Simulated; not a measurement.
Consider GaSb.

Input

```
crystal:
  lattice:
    - [4.3798674284, 0.0, 0.0]
    - [-2.1899337142, 3.7930764582, 0.0]
    - [0.0, 0.0, 7.2111994728]
  atoms:
    - { symbol: Ga, position: [0.6666666667, 0.3333333333, 0.5005196973] }
    - { symbol: Ga, position: [0.3333333333, 0.6666666667, 0.0005196973] }
    - { symbol: Sb, position: [0.6666666667, 0.3333333333, 0.8744803027] }
    - { symbol: Sb, position: [0.3333333333, 0.6666666667, 0.3744803027] }
basis:
  ecutwfc: 420
kpoints:
  mp_grid: { grid: [12, 12, 6] }
hamiltonian:
  xc: pbe
scf:
  occupations: { method: gaussian, width: 0.1 }
output:
  forces: true
  stress: true
  eigenvalues: true
  write_density: true
  write_potential: true
  elf: true
  volumetric_format: npy
relax:
  adjacent_minimum: "off"
  f_tol: 0.01
  max_steps: 60
  cell: { stress_tol: 0.1 }
```

Launched as:

```sh
dft run input.yaml --threads 1 --pin off --max-ram 2560MiB --backend cpu --events-out ev --progress --plain --runs-dir out
```

Below, planes, directions and counts refer to the conventional cell (a = 4.38 Å, b = 4.38 Å, c = 7.22 Å, α = 90.00°, β = 90.00°, γ = 120.00°).

The fields are those of the relaxed geometry.

Space group P6₃mc; a cell that goes back to a database of computed crystals (as listed there, or changed since), not necessarily the ambient phase.

Method: DFT PBE, scalar-relativistic, plane waves, PAW.

Q: Predict the valence pseudo-density and electron localisation function between the atoms.

A: Ga–Sb (2.70 Å): ρ is about 0.4 e/Å³ halfway; the ELF peaks at about 0.75 between the atoms.

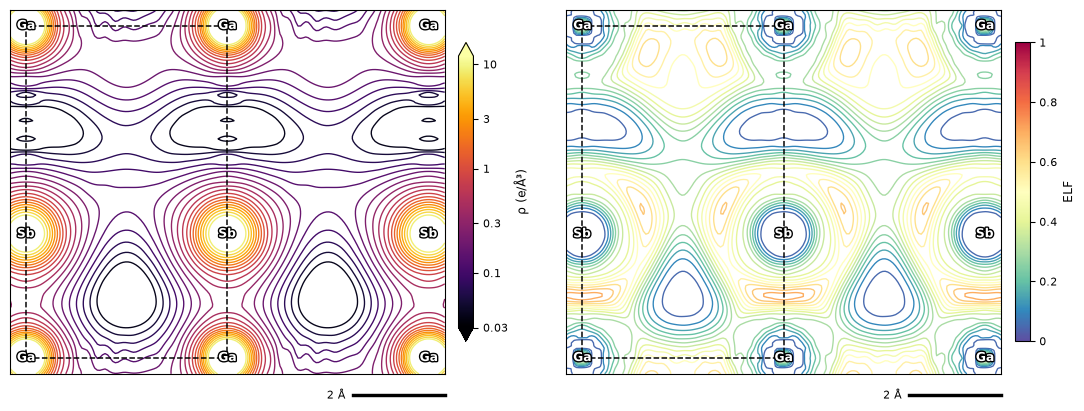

Computed valence pseudo-density and electron localisation function on the (100) plane of the conventional cell, in this order. 

The density is the valence pseudo-density of a PAW calculation; it isn't the true density close to the nuclei.

The PBE cell relaxation behind this (4 atoms in its input) took 4.4 min on one thread of Arm Neoverse N1, with a peak memory of 0.53 GiB. The host was shared, so the time is rough. The program was a development build.
